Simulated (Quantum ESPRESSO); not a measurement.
**PtSe$_{2}$: 7 runs along one coordinate**

System: PtSe$_{2}$ (P-3m1, 3 atoms in the cell).
Method: Kohn-Sham DFT of a periodic cell, r2SCAN, SG15 PBE 1.2, no spin polarisation (Quantum ESPRESSO 7.5).

The 7 runs differ only in the geometry, by an even scaling of the cell at fixed fractional positions. The structure derives from an entry of the Crystallography Open Database.

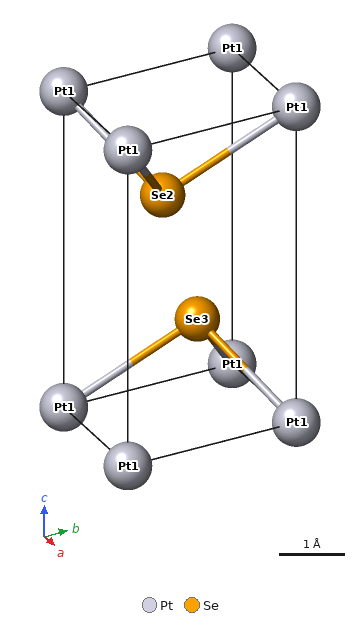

Figure 1. The structure of run 4 (ball-and-stick view of the cell of the calculation, seen slightly off an axis; atoms are numbered from 1 in the order of the input).

### Input of run 4
```
&CONTROL
  calculation = 'scf'
  prefix = 'pwscf'
  outdir = './tmp'
  pseudo_dir = './pseudo'
  tstress = .true.
  disk_io = 'nowf'
/
&SYSTEM
  ibrav = 0
  nat = 3
  ntyp = 2
  ecutwfc = 70
  nbnd = 22
  input_dft = 'r2scan'
  occupations = 'smearing'
  smearing = 'fd'
  degauss = 0.00367493
  nosym = .true.
  nr1 = 48
  nr2 = 48
  nr3 = 60
/
&ELECTRONS
  conv_thr = 1d-08
  electron_maxstep = 120
  mixing_beta = 0.5
/
ATOMIC_SPECIES
Pt   195.0840 Pt_ONCV_PBE-1.2.upf
Se    78.9710 Se_ONCV_PBE-1.2.upf
CELL_PARAMETERS angstrom
   3.7240000000    0.0000000000    0.0000000000
  -1.8620000000    3.2250786037    0.0000000000
   0.0000000000    0.0000000000    5.0620000000
ATOMIC_POSITIONS crystal
Pt     0.0000000000    0.0000000000    0.0000000000
Se     0.6666666667    0.3333333333    0.7500000000
Se     0.3333333333    0.6666666667    0.2500000000
K_POINTS automatic
4 4 3 0 0 0
```

Command:
```bash
OMP_NUM_THREADS=1 mpirun -n 4 pw.x -nk 2 -in pw.in > pw.out
```

Run 5 differs from it as follows:
```diff
-   3.7240000000    0.0000000000    0.0000000000
-  -1.8620000000    3.2250786037    0.0000000000
-   0.0000000000    0.0000000000    5.0620000000
+   3.7486629704    0.0000000000    0.0000000000
+  -1.8743314852    3.2464373626    0.0000000000
+   0.0000000000    0.0000000000    5.0955241558
```

### Results, with one run withheld

```csv
run,volume per atom (Å³),"free energy per atom, from the lowest run given (meV)",pressure (GPa)
1,19.049,86.83,15.40
2,19.455,52.76,11.52
3,19.860,27.97,8.05
4,20.265,11.48,4.94
5,20.671,?,?
6,21.076,0.00,−0.30
7,21.481,3.49,−2.52
```

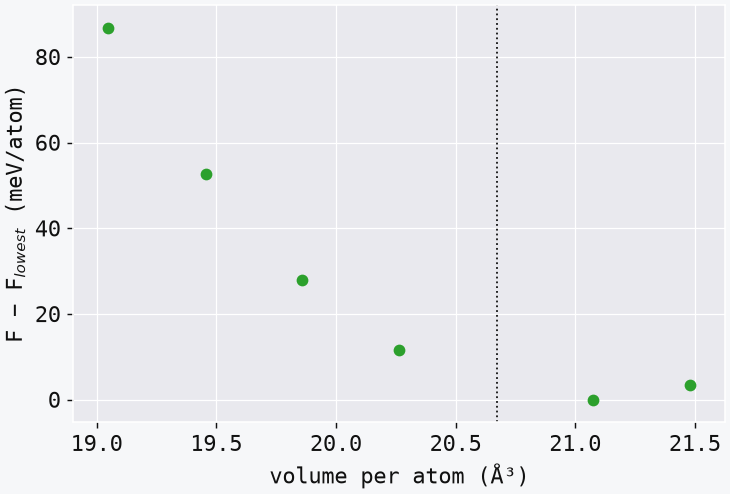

Figure 2. Free energy per atom of the runs given; the dotted line marks run 5.

Estimate the energy of run 5 from the others.

A cubic polynomial in V^(−2/3) (the Birch–Murnaghan form), fitted to the 6 runs given, misses them by at most 0.02 meV per atom. With x = V^(−2/3) − 0.13497 Å⁻², it reads F = 14.769 + 8000 x + 1.0897e+06 x² + 2.7921e+06 x³ (meV per atom). At run 5 it gives 2.41 meV per atom, and the run itself gives 2.43. The slope of the fit gives a pressure −dF/dV of 2.22 GPa there, and the run prints 2.17 GPa. The two needn't agree exactly: the fit is approximate, and the printed stress carries an error of its own. The fit has its minimum at 21.032 Å³ per atom, where V d²F/dV² gives 123 GPa. Cell shape and fractional positions are held, so this is the stiffness under even scaling; the relaxed bulk modulus wasn't computed and can be far lower in a crystal of layers, chains or molecules like this one.

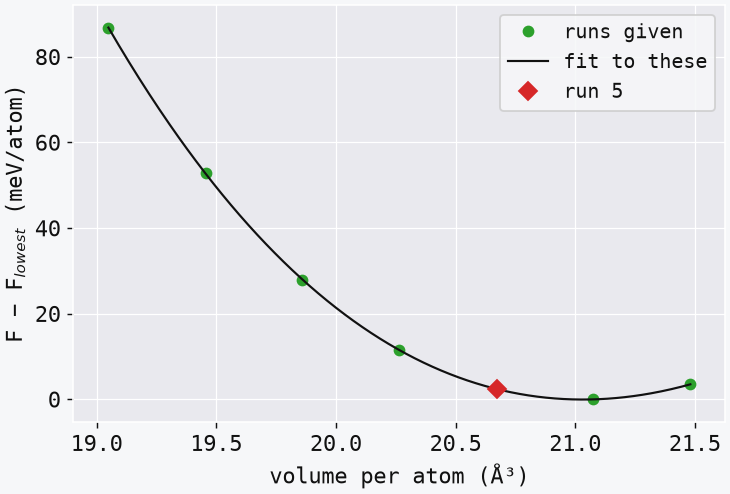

Figure 3. The fit and the withheld run.

### Some lines of the output (run 5)
```
[...]
     total energy              =    -280.46103214 Ry
     total energy              =    -280.53314734 Ry
     total energy              =    -280.53496187 Ry
     total energy              =    -280.53796400 Ry
     total energy              =    -280.53809003 Ry
     total energy              =    -280.53810772 Ry
     total energy              =    -280.53810947 Ry
     total energy              =    -280.53810973 Ry
     total energy              =    -280.53810977 Ry
     the Fermi energy is    11.0425 ev
!    total energy              =    -280.53810977 Ry
     The total energy is F=E-TS. E is the sum of the following terms:
     Computing stress (Cartesian axis) and pressure
          total   stress  (Ry/bohr**3)                   (kbar)     P=       21.68
```

Notes: Further notes kept with the run: potentials made for another functional. Points of doubt noted for this run: coarse mesh; potentials made for another functional. Spin–orbit coupling is left out, which matters for Pt. The k-point mesh may be coarse for a cell of this size, so the results may not be converged.

Cost: 7 timed runs behind this (r2SCAN single point; inputs of 3 atoms) took 49 to 58 s of wall time each (median 51 s), on 4 MPI ranks of Arm Neoverse V2. The hosts were shared, so the times are rough.
